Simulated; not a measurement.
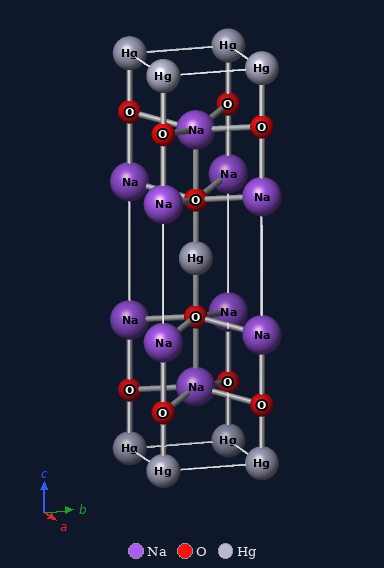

View slightly off an axis, drawn as a ball-and-stick model. The lines enclose the conventional unit cell; boundary atoms appear with their images. Cell: a = 3.45 Å, b = 3.45 Å, c = 13.43 Å, α = 90.00°, β = 90.00°, γ = 90.00°.

Shown is a structure as deposited in the Crystallography Open Database, scaled to 103.0 % of the listed volume, as it stood before any relaxation. It went into a calculation with the program.

**Characterise what is shown.**

The stoichiometry is Na2HgO2. Symmetry: I4/mmm (No. 139), body-centred tetragonal lattice. The cell has 10 atoms, namely 4 Na, 2 Hg, 4 O. Na is linked to five O in a distorted square pyramidal arrangement at about 2.4 to 2.5 Å. The coordination shell of O holds five Na and one Hg in a distorted octahedral arrangement (about 2.4 to 2.5 Å to Na, 2.0 Å to Hg). Each Hg atom is coordinated by two O in a linear arrangement at about 2.0 Å. With all bonds counted the structure is a three-dimensional framework. Leaving out the bonds to Na, what remains is separate HgO2 groups.

Method used: DFT, PAW plane waves, PBE. It ran with 420 eV cutoff, k-points about 0.24 Å⁻¹ apart, Methfessel-Paxton smearing of 0.064 eV, no spin polarisation.

**What is the band gap, if any?**

A semiconductor at this level, with a gap of 1.81 eV on the k-mesh.

**What are the atomic charges by Bader's partition?**

Na +0.85 e; Hg +0.61 e; O -1.16 e.

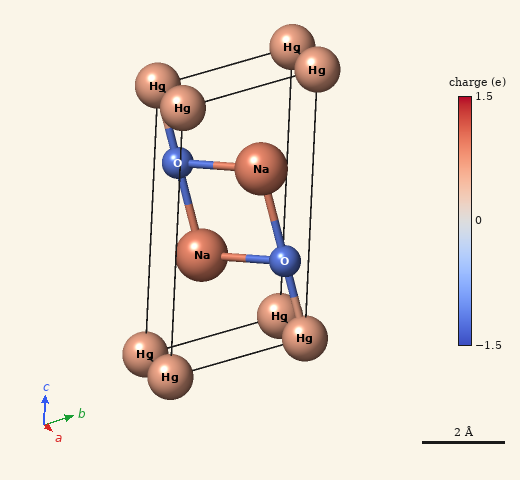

The atoms coloured by those charges. The run's cell of 5 atoms is drawn, so axes and origin can differ from the first picture.

**Has the structure come to rest?**

No. The largest force is 0.09 eV/Å, on O. The pressure is 0.7 GPa, so the cell would expand.

The run behind this (5 atoms in its input) took 26 s (wall time) on one thread (processor not recorded). The program was a development build.
